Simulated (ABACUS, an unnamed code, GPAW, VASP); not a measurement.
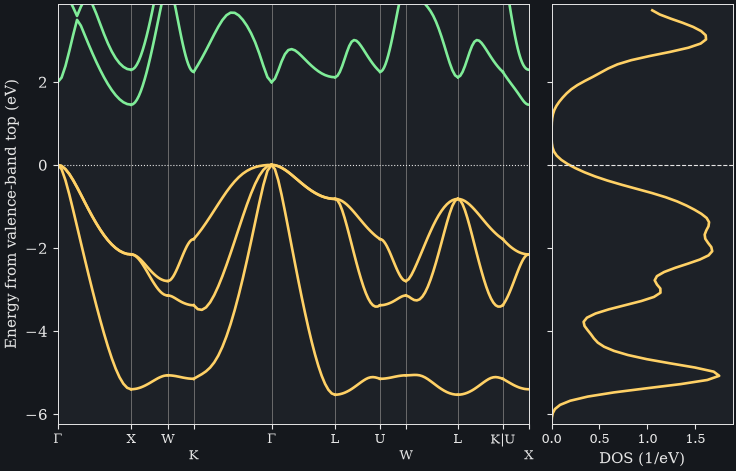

Band structure and density of states. Energies are counted from the top of the valence band. The DOS curve is built from the levels of the k mesh with Gaussians 0.55 eV wide, which also blur the band edges; ripples of that width can come from the mesh.

Which of these calculations gave it?
A. zincblende AlAs, space group F-43m, 2 atoms in the primitive cell (cubic a = 5.677 Å); PBE
B. rocksalt MgO, space group Fm-3m (No. 225), 2 atoms in the primitive cell (cubic a = 4.194 Å); B86bPBE
C. wurtzite GaP, space group P6_3mc, 4 atoms in the cell (a = 3.842 Å, c = 6.333 Å (hexagonal axes)); r2SCAN+SOC
D. Mg, space group I4/mmm (No. 139), 1 atom in the primitive cell, volume scaled by a factor 0.92 (a = 3.571 Å, c = 3.267 Å (tetragonal axes)); r2SCAN+rVV10

Answer. A. The material is gapped. The gap along this path is 1.45 eV and indirect, from the valence-band top at Γ to the conduction-band bottom at X; the smallest direct gap is 1.99 eV, at Γ. Three bands meet at the valence-band top at Γ: it is triply degenerate (spin aside). The direct gaps are 1.99 eV at Γ, 2.93 eV at L and 4.03 eV at K. A face-centred cubic lattice: the path Γ–X–W–K–Γ–L–U–W–L–K|U–X runs through the special points of its Brillouin zone.

Computed with VASP: PBE, VASP PAW PBE potentials, release 64 (Al, As), no spin polarisation, no spin-orbit coupling, 10×10×10 k mesh, 600 eV cutoff.

Spin-orbit coupling is left out, which matters for As. LDA, GGA and most meta-GGA functionals understate gaps. The cell was derived from a database entry in an earlier step, so it needn't be the measured one.

Run time:

- VASP: 53 s of wall time on 2 cores (one MPI rank each) of an Intel Xeon Platinum 8175M (Skylake/Cascade Lake), started by `mpirun -np 2 vasp_std > vasp.out`.

The time is that of one run on a host shared with other jobs, which can slow it. VASP's time is the sum of 2 launches, one after the other.
